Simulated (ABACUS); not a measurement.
## Geometry relaxation of Cu (part 1 of 3)

System: Cu (Fm-3m, 1 atom in the cell).
Method: Kohn-Sham DFT of a periodic cell, OLYP, SG15 ONCV 1.2 PBE, no spin polarisation (ABACUS 3.10.1).

The structure derives from an entry of the Crystallography Open Database.

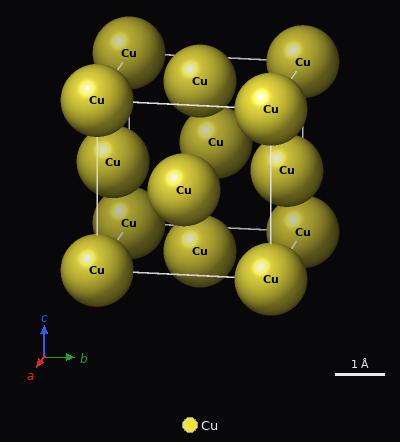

The starting structure (spheres-only view of the cell 4 times as large as that of the calculation, set on its symmetry axes, seen slightly off an axis).

### Input
```
INPUT_PARAMETERS
suffix              Cu
calculation         cell-relax
basis_type          pw
pseudo_dir          ./
latname             fcc
symmetry            1
dft_functional      GGA_X_OPTX+GGA_C_LYP
ecutwfc             92
pseudo_rcut         10
nspin               1
nbands              14
ks_solver           dav
smearing_method     fd
smearing_sigma      0.00367493
scf_thr             1e-08
scf_nmax            100
mixing_type         broyden
mixing_beta         0.7
cal_force           1
cal_stress          1
relax_nmax          60
force_thr_ev        0.01
relax_method        cg
out_stru            1
stress_thr          0.2
kpar                4
```

### File STRU
```
ATOMIC_SPECIES
Cu 63.5460 Cu_ONCV_PBE-1.2.upf

LATTICE_CONSTANT
6.8313599405

ATOMIC_POSITIONS
Direct

Cu
0.0
1
0.0000000000 0.0000000000 0.0000000000 1 1 1
```

### File KPT
```
K_POINTS
0
Gamma
10 10 10 0 0 0
```

Run on 4 threads of AMD EPYC (Zen 4), 16 GiB of memory available, shared host.

Launched with:
```bash
OMP_NUM_THREADS=1 mpirun -np 4 abacus > log
```

### Log
```
ABACUS v3.10.1

               Atomic-orbital Based Ab-initio Computation at UStc

 ------------------------------------------------------------------------------------

 READING GENERAL INFORMATION
                           global_out_dir = OUT.Cu/
                           global_in_card = INPUT
                               pseudo_dir = ./
                              orbital_dir =
                                    DSIZE = 4
                                    GSIZE = 1

 READING UNITCELL INFORMATION
                                    ntype = 1
                  lattice constant (Bohr) = 6.83136
              lattice constant (Angstrom) = 3.615

 READING ATOM TYPE 1
                               atom label = Cu
                      L=0, number of zeta = 1
                      L=1, number of zeta = 1
                      L=2, number of zeta = 1
             number of atom for this type = 1

                        TOTAL ATOM NUMBER = 1
DIRECT COORDINATES
    atom                   x                   y                   z     mag                  vx                  vy                  vz
taud_Cu1            0.0000000000        0.0000000000        0.0000000000  0.0000        0.0000000000        0.0000000000        0.0000000000

                          Volume (Bohr^3) = 79.7006
                             Volume (A^3) = 11.8104

 Lattice vectors: (Cartesian coordinate: in unit of a_0)
                 -0.5                  +0                +0.5
                   +0                +0.5                +0.5
                 -0.5                +0.5                  +0
 Reciprocal vectors: (Cartesian coordinate: in unit of 2 pi/a_0)
                   -1                  -1                  +1
                   +1                  +1                  +1
                   -1                  +1                  -1
 The esolver type has been set to : ksdft_pw

                PAO radial cut off (Bohr) = 10

 Read in pseudopotential file is Cu_ONCV_PBE-1.2.upf
                     pseudopotential type = NC
          exchange-correlation functional = PBE
                 nonlocal core correction = 0
                        valence electrons = 19
                                     lmax = 2
                           number of zeta = 0
                     number of projectors = 6
                           L of projector = 0
                           L of projector = 0
                           L of projector = 1
                           L of projector = 1
                           L of projector = 2
                           L of projector = 2
 XC functional updated to : GGA_X_OPTX+GGA_C_LYP
          exchange-correlation functional = GGA_X_OPTX+GGA_C_LYP
     initial pseudo atomic orbital number = 0

 SETUP THE ELECTRONS NUMBER
            electron number of element Cu = 19
      total electron number of element Cu = 19
            AUTOSET number of electrons:  = 19
                           occupied bands = 10
                                   NBANDS = 14
                                   NLOCAL = 9

%%%%%%%%%%%%%%%%%%%%%%%%%%%%%%%%%%%%%%%%%%%%%%%%%%%%%%%%%%%%%%%%%%%%%%%%%%%%%%%%%%%%%%%%%%%%%%%%%%%%%%%%%%
 Warning: the number of valence electrons in pseudopotential > 11 for Cu: [Ar] 3d10 4s1
 Pseudopotentials with additional electrons can yield (more) accurate outcomes, but may be less efficient.
 If you're confident that your chosen pseudopotential is appropriate, you can safely ignore this warning.
%%%%%%%%%%%%%%%%%%%%%%%%%%%%%%%%%%%%%%%%%%%%%%%%%%%%%%%%%%%%%%%%%%%%%%%%%%%%%%%%%%%%%%%%%%%%%%%%%%%%%%%%%%

 SETUP THE PLANE WAVE BASIS
 energy cutoff for charge/potential (unit:Ry) = 368
            fft grid for charge/potential = [ 30, 30, 30 ]
                        fft grid division = [ 1, 1, 1 ]
        big fft grid for charge/potential = [ 30, 30, 30 ]
                                     nbxx = 27000
                                     nrxx = 27000

 SETUP PLANE WAVES FOR CHARGE/POTENTIAL
                    number of plane waves = 9505
                         number of sticks = 595

 PARALLEL PW FOR CHARGE/POTENTIAL
     PROC   COLUMNS(POT)             PW
        1            595           9505
 --------------- sum -------------------
        1            595           9505
                            number of |g| = 148
                                  max |g| = 435
                                  min |g| = 0

----------- Double Check Mixing Parameters Begin ------------
mixing_type: broyden
mixing_beta: 0.7
mixing_gg0: 1
mixing_gg0_min: 0.1
mixing_ndim: 8
----------- Double Check Mixing Parameters End ------------

 LATTICE VECTORS: (CARTESIAN COORDINATE: IN UNIT OF A0)
                 -0.5                  +0                +0.5
                   +0                +0.5                +0.5
                 -0.5                +0.5                  +0
                       right hand lattice = 1
                                   NORM_A = 0.707107
                                   NORM_B = 0.707107
                                   NORM_C = 0.707107
                           ALPHA (DEGREE) = 60
                           BETA  (DEGREE) = 60
                           GAMMA (DEGREE) = 60

 The lattice vectors have been changed (STRU_SIMPLE.cif)

(for optimal symmetric configuration:)
                             BRAVAIS TYPE = 3
                     BRAVAIS LATTICE NAME = 03. Cubic F (face-centered)
                                    ibrav = 3
                                    IBRAV = 3
                                  BRAVAIS = FACE CENTERED CUBIC
                       LATTICE CONSTANT A = 1
Original cell was already a primitive cell.
                        ROTATION MATRICES = 48
              PURE POINT GROUP OPERATIONS = 48
                   SPACE GROUP OPERATIONS = 48
                              POINT GROUP = O_h
               POINT GROUP IN SPACE GROUP = O_h

 SETUP K-POINTS
                                    nspin = 1
                   Input type of k points = Monkhorst-Pack(Gamma)
                                   nkstot = 1000
                       right hand lattice = 1
(for reciprocal lattice: )
                             BRAVAIS TYPE = 2
                     BRAVAIS LATTICE NAME = 02. Cubic I (body-centered)
                                    ibrav = 2
                       right hand lattice = 1
(for k-lattice: )
                             BRAVAIS TYPE = 2
                     BRAVAIS LATTICE NAME = 02. Cubic I (body-centered)
                                    ibrav = 2
                       right hand lattice = 1
                        ROTATION MATRICES = 48
                               nkstot_ibz = 47
K-POINTS REDUCTION ACCORDING TO SYMMETRY
     IBZ    DIRECT_X    DIRECT_Y    DIRECT_Z  WEIGHT  ibz2bz
       1  0.00000000  0.00000000  0.00000000  0.0010       0
       2  0.10000000  0.10000000  0.10000000  0.0080       1
       3  0.20000000  0.20000000  0.20000000  0.0080       2
       4  0.30000000  0.30000000  0.30000000  0.0080       3
       5  0.40000000  0.40000000  0.40000000  0.0080       4
       6  0.50000000  0.50000000  0.50000000  0.0040       5
       7  0.10000000  0.10000000  0.00000000  0.0060      11
       8  0.20000000  0.20000000  0.10000000  0.0240      12
       9  0.30000000  0.30000000  0.20000000  0.0240      13
      10  0.40000000  0.40000000  0.30000000  0.0240      14
      11  0.50000000  0.50000000  0.40000000  0.0240      15
      12  0.50000000  0.40000000  0.40000000  0.0240      16
      13  0.40000000  0.30000000  0.30000000  0.0240      17
      14  0.30000000  0.20000000  0.20000000  0.0240      18
      15  0.10000000  0.10000000  0.20000000  0.0120      19
      16  0.20000000  0.20000000  0.00000000  0.0060      22
      17  0.30000000  0.30000000  0.10000000  0.0240      23
      18  0.40000000  0.40000000  0.20000000  0.0240      24
      19  0.50000000  0.50000000  0.30000000  0.0240      25
      20 -0.40000000  0.40000000  0.40000000  0.0240      26
      21  0.50000000  0.30000000  0.30000000  0.0240      27
      22  0.40000000  0.20000000  0.20000000  0.0120      28
      23  0.30000000  0.30000000  0.00000000  0.0060      33
      24  0.40000000  0.40000000  0.10000000  0.0240      34
      25  0.50000000  0.50000000  0.20000000  0.0240      35
      26 -0.30000000  0.40000000  0.40000000  0.0240      36
      27 -0.40000000  0.30000000  0.30000000  0.0120      37
      28  0.40000000  0.40000000  0.00000000  0.0060      44
      29  0.50000000  0.50000000  0.10000000  0.0240      45
      30 -0.20000000  0.40000000  0.40000000  0.0120      46
[... 17 further k points ...]

                               nkstot now = 47
[... K-POINTS DIRECT COORDINATES: 47 rows ...]

           k-point number in this process = 12
       minimum distributed K point number = 11
[... stars of the k points ...]

[... K-POINTS CARTESIAN COORDINATES: 12 rows ...]

[... K-POINTS DIRECT COORDINATES: 12 rows ...]

 SETUP PLANE WAVES FOR WAVE FUNCTIONS
     energy cutoff for wavefunc (unit:Ry) = 92
              fft grid for wave functions = [ 30, 30, 30 ]
                    number of plane waves = 1459
                         number of sticks = 163

 PARALLEL PW FOR WAVE FUNCTIONS
     PROC   COLUMNS(POT)             PW
        1            163           1459
 --------------- sum -------------------
        1            163           1459

 SETUP NONLOCAL PSEUDOPOTENTIALS IN PLANE WAVE BASIS
 Cu non-local projectors:
 projector 1 L=0
 projector 2 L=0
 projector 3 L=1
 projector 4 L=1
 projector 5 L=2
 projector 6 L=2
      TOTAL NUMBER OF NONLOCAL PROJECTORS = 18

 Init Non-Local PseudoPotential table :
 Init Non-Local-Pseudopotential done.

                                     npwx = 1243

 -------------------------------------------
 STEP OF RELAXATION : 1
 -------------------------------------------
                                 init_chg = atomic

 PW ALGORITHM --------------- ION=   1  ELEC=   1--------------------------------
 Notice: Threshold on eigenvalues was too large.
 hsover_error=0.19 > DRHO=0.0506939
 Origin diag ethr = 0.01
 New diag ethr = 0.00026681

 Density error is 0.051477162407
                          Error Threshold = 0.000266809882729
----------------------------------------------------------
     Energy           Rydberg                 eV
----------------------------------------------------------
 E_KohnSham     -365.7154261856      -4975.8136426224
 E_Harris       -361.7790541812      -4922.2565539155
 E_Fermi        1.2629387427         17.1831631256
----------------------------------------------------------

 PW ALGORITHM --------------- ION=   1  ELEC=   2--------------------------------

 Density error is 0.0664243867823
                          Error Threshold = 0.000270932433721
----------------------------------------------------------
     Energy           Rydberg                 eV
----------------------------------------------------------
 E_KohnSham     -365.7258016819      -4975.9548084922
 E_Harris       -370.4129279171      -5039.7264325361
 E_Fermi        1.3442279381         18.2891593689
----------------------------------------------------------

 PW ALGORITHM --------------- ION=   1  ELEC=   3--------------------------------

 Density error is 0.000226248400444
                          Error Threshold = 0.000270932433721
----------------------------------------------------------
     Energy           Rydberg                 eV
----------------------------------------------------------
 E_KohnSham     -365.7386338085      -4976.1293985306
 E_Harris       -365.5420312900      -4973.4544840382
 E_Fermi        1.2932735154         17.5958888817
----------------------------------------------------------

 PW ALGORITHM --------------- ION=   1  ELEC=   4--------------------------------

 Density error is 2.40323264902e-05
                          Error Threshold = 1.19078105497e-06
----------------------------------------------------------
     Energy           Rydberg                 eV
----------------------------------------------------------
 E_KohnSham     -365.7387971694      -4976.1316211702
 E_Harris       -365.7441742082      -4976.2047795358
 E_Fermi        1.2959993129         17.6329752602
----------------------------------------------------------

 PW ALGORITHM --------------- ION=   1  ELEC=   5--------------------------------

 Density error is 8.68068299171e-06
                          Error Threshold = 1.26485928896e-07
----------------------------------------------------------
     Energy           Rydberg                 eV
----------------------------------------------------------
 E_KohnSham     -365.7387925639      -4976.1315585086
 E_Harris       -365.7379124031      -4976.1195833074
 E_Fermi        1.2957757782         17.6299339143
----------------------------------------------------------

 PW ALGORITHM --------------- ION=   1  ELEC=   6--------------------------------

 Density error is 2.41976185328e-07
                          Error Threshold = 4.56878052195e-08
----------------------------------------------------------
     Energy           Rydberg                 eV
----------------------------------------------------------
 E_KohnSham     -365.7387937873      -4976.1315751544
 E_Harris       -365.7437655239      -4976.1992191009
 E_Fermi        1.2955303194         17.6265942753
----------------------------------------------------------

 PW ALGORITHM --------------- ION=   1  ELEC=   7--------------------------------

 Density error is 2.9824904436e-08
                          Error Threshold = 1.27355887015e-09
----------------------------------------------------------
     Energy           Rydberg                 eV
----------------------------------------------------------
 E_KohnSham     -365.7387937887      -4976.1315751736
 E_Harris       -365.7404748077      -4976.1544466098
 E_Fermi        1.2955165457         17.6264068745
----------------------------------------------------------

 PW ALGORITHM --------------- ION=   1  ELEC=   8--------------------------------

 Density error is 1.52596151432e-09
                          Error Threshold = 1.56973181242e-10
----------------------------------------------------------
     Energy           Rydberg                 eV
----------------------------------------------------------
 E_KohnSham     -365.7387937956      -4976.1315752675
 E_KS(sigma->0) -365.7386396524      -4976.1294780416
 E_Harris       -365.7381202019      -4976.1224105551
 E_band         -25.2192187078       -343.1250735338
 E_one_elec     -197.0964045334      -2681.6341569670
 E_Hartree      109.1775847936       1485.4372470711
 E_xc           -35.5347879163       -483.4755928828
 E_Ewald        -242.2848778532      -3296.4548780371
 E_entropy(-TS) -0.0003082864        -0.0041944518
 E_descf        0.0000000000         0.0000000000
 E_exx          0.0000000000         0.0000000000
 E_Fermi        1.2955094045         17.6263097141
----------------------------------------------------------

 charge density convergence is achieved
 final etot is -4976.1315753 eV
 EFERMI = 17.626309714 eV

 STATE ENERGY(eV) AND OCCUPATIONS    NSPIN == 1
[... levels at 12 further k points ...]

------------------------------------------------------------------------------------------
 TOTAL-FORCE (eV/Angstrom)
------------------------------------------------------------------------------------------
                       Cu1         0.0000000000         0.0000000000         0.0000000000
------------------------------------------------------------------------------------------

----------------------------------------------------------------
 TOTAL-STRESS (KBAR)
----------------------------------------------------------------
        60.4573208119         0.0000000000         0.0000000000
         0.0000000000        60.4573208119         0.0000000000
         0.0000000000         0.0000000000        60.4573208119
```
